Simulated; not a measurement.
Run report: TaN, phonon calculation

TaN (Fm-3m, 2 atoms in the cell), computed with DFT PBEsol, scalar-relativistic, plane waves, PAW, no spin polarisation.

The structure derives from an entry of the Crystallography Open Database. It belongs to a series of runs on one base structure; here: zone-centre phonons at 15 GPa.

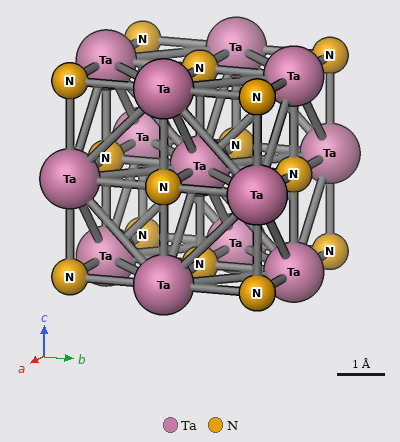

Figure 1. The input geometry (ball-and-stick view of the cell 4 times as large as that of the calculation, set on its symmetry axes, seen slightly off an axis).

**Summary**

- outcome: converged
- space group (tolerance 0.01 Å): Fm-3m (225)
- electrons treated: 18
- free energy: −10187.0526 eV
- Fermi energy: 22.789 eV
- gap on the k-point mesh: none (metallic)
- hardware: 1 thread of Intel Xeon @ 2.50GHz (Skylake/Cascade Lake), 32 GiB of memory available, shared host
- wall time: 38 s
- peak memory: 0.65 GiB

Results are sensitive to the k-point mesh. Spin–orbit coupling is left out, which matters for Ta.

**Input**
```yaml
crystal:
  lattice:
    - [0.0, 2.1603515363, 2.1603515363]
    - [2.1603515363, 0.0, 2.1603515363]
    - [2.1603515363, 2.1603515363, 0.0]
  atoms:
    - { symbol: Ta, position: [0.5, 0.5, 0.5] }
    - { symbol: "N", position: [0.0, 0.0, 0.0] }
basis:
  ecutwfc: 420
kpoints:
  mp_grid: { grid: [16, 16, 16] }
hamiltonian:
  xc: pbesol
scf:
  occupations: { method: fermi_dirac, width: 0.15 }
output:
  eigenvalues: true
phonons:
  method: dfpt
  eigenvectors: true
```

Launched with:
```bash
dft run input.yaml --threads 1 --pin off --max-ram 3072MiB --backend cpu --events-out ev --progress --plain --runs-dir out
```

**Output**
```
Engine: dft, x86_64-unknown-linux-gnu
Pseudopotentials: kind: paw
Pseudopotential: Ta, paw, valence charge 13, recommended cutoff 420 eV (normal), Ta.paw
Pseudopotential: N, paw, valence charge 5, recommended cutoff 420 eV (normal), N.paw
Functional definition: PBEsol
  exchange = pbesol_x
  correlation = pbesol_c
Crystal: 2 atoms, lattice volume = 20.165 Å³
Basis set: ecut = 420 eV, 411 PW (Γ), exchange–correlation on 48×48×48 points (8 copies of the dense FFT grid, shifted against one another)
Bands: 13, of which v1, the nominal top of the filled ones, is band 9 counted from 1 (8 counted from 0)
Symmetry: 48 space group operations
k-points: 349 of 4096 (irreducible under 8 space group operations, time reversal used)
Non-local potential: Ta, projectors of the file, l = 0: 3, l = 1: 2, l = 2: 2, l = 3: 1
Non-local potential: N, projectors of the file, l = 0: 2, l = 1: 2, l = 2: 1
PAW form: soft (Blöchl's): semilocal exchange-correlation on the pseudo side does not see the compensation charge
PAW frozen core: Ta, regenerated for the run's functional, and the local potential with it (the file was generated under x = pbe(κ = 0.804, μ = 0.2195149727645171), c = pbe(β = 0.06672455060314922))
PAW frozen core: N, regenerated for the run's functional, and the local potential with it (the file was generated under x = pbe(κ = 0.804, μ = 0.2195149727645171), c = pbe(β = 0.06672455060314922))
PAW one-centre angular grid: Ta, 590 points (default); XC on 64 Gauss nodes
PAW one-centre angular grid: N, 110 points (default); XC on 64 Gauss nodes
Initial density: superposition of atomic densities (neutral atoms: chi_scale 0, normalization atom), corrected by the library's trained network
Initial wavefunctions: pseudopotential atomic-orbital guess
Functional: x = pbesol(κ = 0.804, μ = 0.12345679012345678), c = pbesol(β = 0.046)
SCF iter   1: F=—  HF=-10187.064701 eV  |F-HF|=—  |Δ(HF+E_count)|=         —  Δρ=1.52e-2  dr2=4.76e-2  ethr=1.77e-3  ⟨swp⟩=5.3  Hψ=53009  notcnv=0  defer=118
automatic band count: the SCF goes on with 17 bands, as 13 were too few: the levels above may hold too much charge
preconditioner: auto → none  [metal: Δε(μ)=0.057 eV  Ē_g=16.152 eV  σ=0.150 eV  W_gap=0.09  n_scr=8 (ndim 8)  ℏωp=26.1 eV  f_vac=0.000  D(μ)=0.80/eV (n_scr^D=8)  sad-step TF]
SCF iter   2: F=—  HF=-10187.058203 eV  |F-HF|=—  |Δ(HF+E_count)|=   6.50e-3  Δρ=1.01e-2  dr2=2.26e-2  ethr=2.64e-4  ⟨swp⟩=1.0  Hψ=8731  notcnv=0  defer=112
SCF iter   3: F=—  HF=-10187.052622 eV  |F-HF|=—  |Δ(HF+E_count)|=   5.58e-3  Δρ=9.05e-4  dr2=1.12e-4  ethr=1.25e-4  ⟨swp⟩=2.0  Hψ=6698  notcnv=0  defer=112
SCF iter   4: F=—  HF=-10187.052562 eV  |F-HF|=—  |Δ(HF+E_count)|=   6.03e-5  Δρ=1.09e-4  dr2=2.78e-6  ethr=6.21e-7  ⟨swp⟩=2.2  Hψ=8544  notcnv=0  defer=112
SCF iter   5: F=—  HF=-10187.052561 eV  |F-HF|=—  |Δ(HF+E_count)|=   9.75e-7  Δρ=1.33e-5  dr2=1.22e-8  ethr=1.55e-8  ⟨swp⟩=2.2  Hψ=8017  notcnv=0  defer=112
SCF iter   6: F=—  HF=-10187.052562 eV  |F-HF|=—  |Δ(HF+E_count)|=   9.68e-7  Δρ=1.84e-6  dr2=1.56e-10  ethr=6.75e-11  ⟨swp⟩=2.3  Hψ=8859  notcnv=0  defer=112
SCF iter   7: F=-10187.052562 eV  HF=-10187.052562 eV  |F-HF|=3.64e-12  |Δ(HF+E_count)|=  1.80e-10  Δρ=1.25e-7  dr2=1.54e-12  ethr=1.00e-12  ⟨swp⟩=9.1  Hψ=26483  notcnv=0
SCF 1 converged in 7 iterations: F = -10187.052562 eV  dr2 = 1.54e-12
  greatest PAW one-centre occupation: 1.000 electrons in one spin orbital (limit 2), on the Ta atom at site 0 (counted from 0), in its partial waves of l = 0
DFPT response loops at Γ: preconditioner auto → Kerker (q_TF=auto, 2.677 Å⁻¹) (partly filled bands, converged f_vac=0.000); β = 1.00, the filter's whole step (`scf.mixing.beta` (0.50) is not read by the response loops under this deck's `scf.mixing.preconditioner`; to damp them name `kerker` or `kerker_dos`, under which they read `scf.mixing.beta`, and type it under 1.00, their step now; both keys bind the ground state too); Broyden in place of MSR1
SCF converged after 7 iterations
Free energy (F): -10187.052562 eV
Harris-Foulkes:  -10187.052562 eV  (|F-HF|=3.64e-12)
Internal energy: -10186.994615 eV  (E = F + TS)
E sigma→0 (E₀):  -10187.023588 eV
Entropy (-TS):   -0.057947 eV (-28.973 meV/atom)
Fermi energy:    22.788548 eV
--- Per-component energies (eV) ---
  E_band       = -25.973403
  E_kinetic    = 504.748499
  E_local      = -548.843695  (includes V_loc(G=0)·N_el)
  E_nonlocal   = 63.609045
  E_hartree    = 186.937550
  E_xc         = -279.360724
  E_vxc        = -283.595635  (∫ρ·V_xc dr)
  E_paw        = -8396.101719  (= ΣΔE_a)
  E_vpaw       = -135.766958  (= ΣTr[D̂ρ^β])
  E_aug_tail   = 0.000265  (compensation charges beyond the density's cutoff)
  E_ewald      = -1718.225581
  E_core_change = 0.241745  (= ΣΔE_core)
  E_smearing   = -0.057947  (= −TS)
  E_closure    = 0.000000  (closes the sum)
  Σ components = -10187.052562   (vs F -10187.052562, Δ=0.00e0)
--- Band table (eV; the first three rows and the last of 349) ---
  k-point 0: bands = ["-46.5193", "-12.7519", "-12.7519", "-12.7519", "3.5734", "18.8488", "18.8488", "18.8488", "20.5247", "20.5247", "20.5247", "22.8531", "22.8531", "24.7877", "31.9341", "47.9512", "47.9512"]
  k-point 1: bands = ["-46.5165", "-12.7958", "-12.7556", "-12.7556", "3.6794", "18.3127", "18.4764", "18.4764", "20.6962", "20.6962", "20.7792", "23.2789", "23.2789", "25.0732", "32.2482", "46.3199", "47.1392"]
  k-point 2: bands = ["-46.5085", "-12.9192", "-12.7663", "-12.7663", "3.9848", "17.2367", "17.7148", "17.7148", "21.0907", "21.0907", "21.1525", "24.3071", "24.3071", "25.8082", "33.1233", "43.9860", "45.3965"]
  k-point 348: bands = ["-46.4209", "-13.3764", "-13.3764", "-13.1338", "5.6107", "15.0021", "15.8090", "15.8090", "22.5957", "22.5957", "26.7045", "27.3557", "27.7167", "33.4236", "35.2656", "35.2656", "38.7761"]
--- Phonons (Γ-DFPT): 2 representative perturbations + reference, on 349 of 4096 k-points (Σ response iterations 6) ---
  k mesh reduced under 8 symmetry operations, with k and −k counted as one. Each operation leaves every solved perturbation unchanged. A smaller set is not used because it would not reduce the number of displacements times k-points to solve
  ASR residual: 8.604e-4 → 0.000e0 eV/Å²; symmetrization residual: 1.266e-6 eV/Å²
  ASR residual per site (eV/Å²): 8.60e-4 1.15e-4
  Γ frequencies (cm⁻¹): 0.00 0.00 0.00 459.80 459.80 459.80
  non-analytic LO–TO correction: not included (Born effective charges unavailable; polar crystals: no LO–TO splitting at Γ)
```

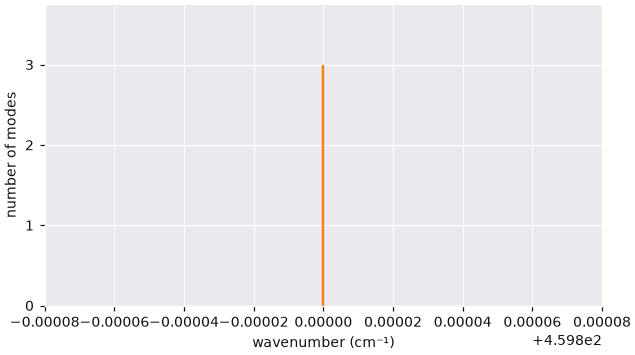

Figure 2. Optical phonons at the zone centre (no LO–TO term); neighbouring modes closer than 3 cm⁻¹ are counted in one stick. 3 modes from 460 to 460 cm⁻¹, none imaginary.

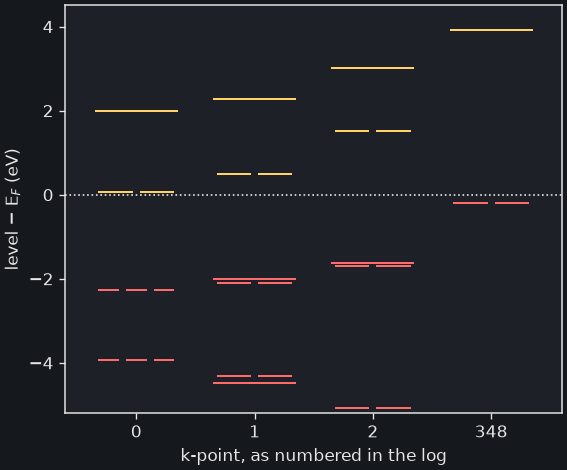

Figure 3. Kohn–Sham levels near the Fermi level (dotted) at the few k-points that the log prints; levels within 0.02 eV of each other stand side by side. The system is metallic on the full mesh.
